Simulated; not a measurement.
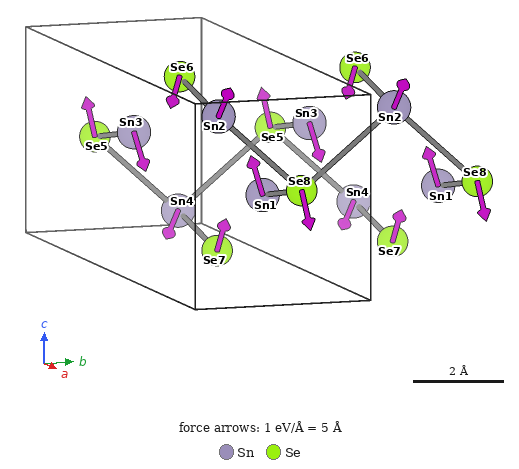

A changed version of solid SnSe (built on the database structure type) at its r2SCAN-relaxed geometry, with the computed forces as purple arrows. Style: ball-and-stick. Shown: the cell of the calculation, repeated 1 × 2 × 1 with one cell outlined, slightly off an axis.

All numbers below come from an electronic-structure code, DFT, PBE, plane waves, PAW. (plane-wave cutoff 420 eV; k-point mesh 2 × 6 × 6; occupations fermi dirac; smearing width 0.02 eV; no spin polarisation)

**Describe the distortion and the response.**

The cell is strained by −1.0 % along c and none across it (volume −1.0 %). The atoms were relaxed with r2SCAN under that strain, and this is a single point on that geometry. The energy changes by less than 1 meV per atom. The pressure goes from 1.1 to 1.4 GPa. The principal stresses (compression positive) are 1.6 GPa along b and 1.2 GPa across it. The largest forces, 0.23 eV/Å, act on Sn1, Sn2, Sn3 and Sn4; on Sn1 it points along [−1 0 2]. The space group stays Pnma (No. 62).

Limits of the set-up: without a dispersion correction the spacing of layers or molecules that only dispersion holds together is unreliable.

Of two timed runs behind this (PBE single point; inputs of 8 atoms), the shorter took 11 s of wall time and the longer 12 s, on 2 threads of AMD EPYC 7R13 (Zen 3). Launch command: `dft run input.yaml --threads 2 --pin off --max-ram 20275MiB --backend cpu --events-out ev --progress --plain --runs-dir out`. The hosts were shared, and the program was a development build.
